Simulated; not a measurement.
SnSe: several calculations on one system

Part 1: Relaxation

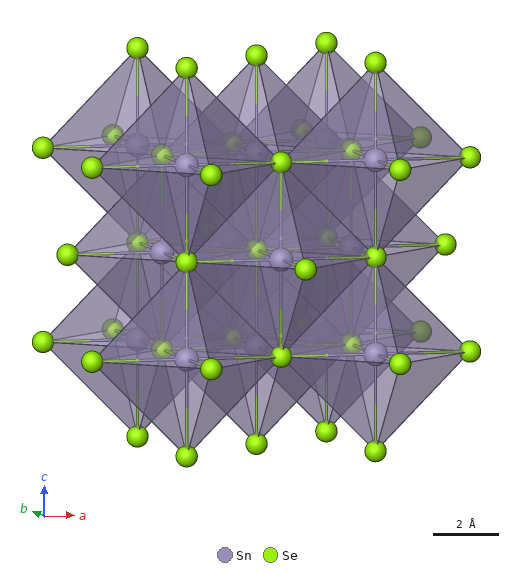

Starting structure of solid SnSe (set up in Fm-3m). A polyhedral model of the conventional cell (4 times the calculation's cell), seen slightly off an axis. Lengths and directions refer to the drawn axes.

The calculation used DFT PBE, scalar-relativistic, plane waves, PAW.

The input:
```yaml
crystal:
  lattice:
    - [0.0, -3.01, -3.01]
    - [3.01, 0.0, -3.01]
    - [3.01, -3.01, 0.0]
  atoms:
    - { symbol: Sn, position: [0.0, 0.0, 0.0] }
    - { symbol: Se, position: [0.5, 0.5, 0.5] }
basis:
  ecutwfc: 420
kpoints:
  mp_grid: { grid: [10, 10, 10] }
hamiltonian:
  xc: pbe
scf:
  occupations: { method: gaussian, width: 0.02 }
output:
  forces: true
  stress: true
  eigenvalues: true
relax:
  adjacent_minimum: "off"
  f_tol: 0.005
  max_steps: 80
  cell: { stress_tol: 0.05 }
```

### Predict the outcome.

The energy falls by 3.6 meV per cell of the calculation in 2 accepted moves (3 points after the start). All forces vanish by symmetry, so only the cell relaxes. Pressure: 1.03 GPa at the start and −0.01 GPa at the end. The SCF was repeated once at an unchanged geometry on a basis and grid sized afresh for the cell, which shifted the energy by 0.2 meV per cell of the calculation at most. The atoms keep their places relative to the cell (all moves are under 0.005 Å). Cell: a = b = c 6.020 → 6.062 Å (+0.7 %). Volume +2.1 %. Among the contacts that change: Sn1–Se2 3.010 → 3.031 Å. The space group stays Fm-3m (No. 225). The run took of the order of 9 core-seconds on a shared host.

Part 2: A change

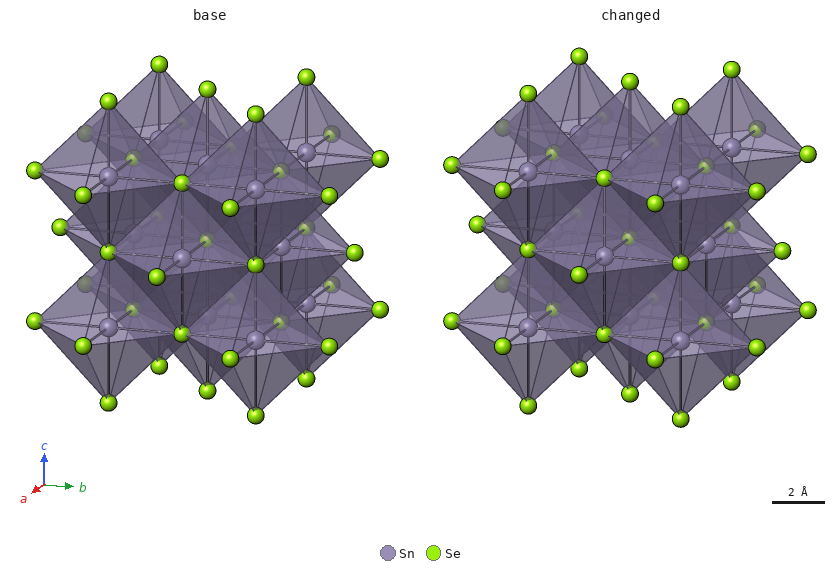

Left: a symmetric starting cell of SnSe. Right: the same structure after one change, at the same scale. The picture is a polyhedral view of the conventional cell (4 times the calculation's cell), seen slightly off an axis. Lengths and directions refer to the drawn axes.

All numbers below come from DFT PBE, scalar-relativistic, plane waves, PAW. Settings: plane-wave cutoff 420 eV; k-point mesh 10 × 10 × 10; occupations gaussian; smearing width 0.05 eV; no spin polarisation.

Question: Which change leads from the left to the right?

Answer: The cell is strained by +0.5 % along a and +3.5 % across it (volume +7.8 %), the atoms keeping their fractional coordinates. No relaxation follows. The starting cell wasn't computed here and needn't be at equilibrium, so the pressure needn't be due to the change alone.

Question: How do the computed properties respond?

Answer: The pressure is −2.3 GPa (not all of it need come from the change, since the unchanged cell can be under pressure at this level too). The principal stresses (compression positive) are −0.5 GPa along a and −3.1 GPa across it. All forces vanish by symmetry. Near-neighbour distances before and after: Se–Sn 3.010 → 3.026 to 3.117 Å. The space group (tolerance 0.01 Å) goes from Fm-3m (No. 225) to I4/mmm (No. 139).

Part 3: A change

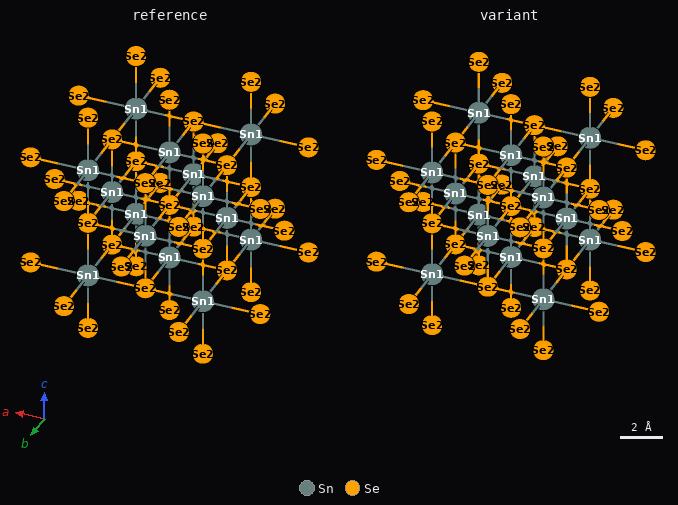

Left: a symmetric starting cell of SnSe. Right: the same structure after one change, at the same scale. The picture is a ball-and-stick view of the conventional cell (4 times the calculation's cell), seen from a free direction. Lengths and directions refer to the drawn axes.

These are results of an electronic-structure code, DFT PBE, scalar-relativistic, plane waves, PAW, not measurements. Settings: plane-wave cutoff 420 eV; k-point mesh 10 × 10 × 10; occupations gaussian; smearing width 0.05 eV; no spin polarisation.

**Which change leads from the left to the right?**

All lengths are scaled by −3.2 % (volume −9.2 %), the atoms keeping their fractional coordinates. No relaxation follows. The starting cell wasn't computed here and needn't be at equilibrium, so the pressure needn't be due to the change alone.

**What does the change do?**

The pressure is 7.3 GPa (not all of it need come from the change, since the unchanged cell can be under pressure at this level too). All forces vanish by symmetry. Among the bonded contacts that change: Se–Sn 3.010 → 2.915 Å. The space group stays Fm-3m (No. 225).
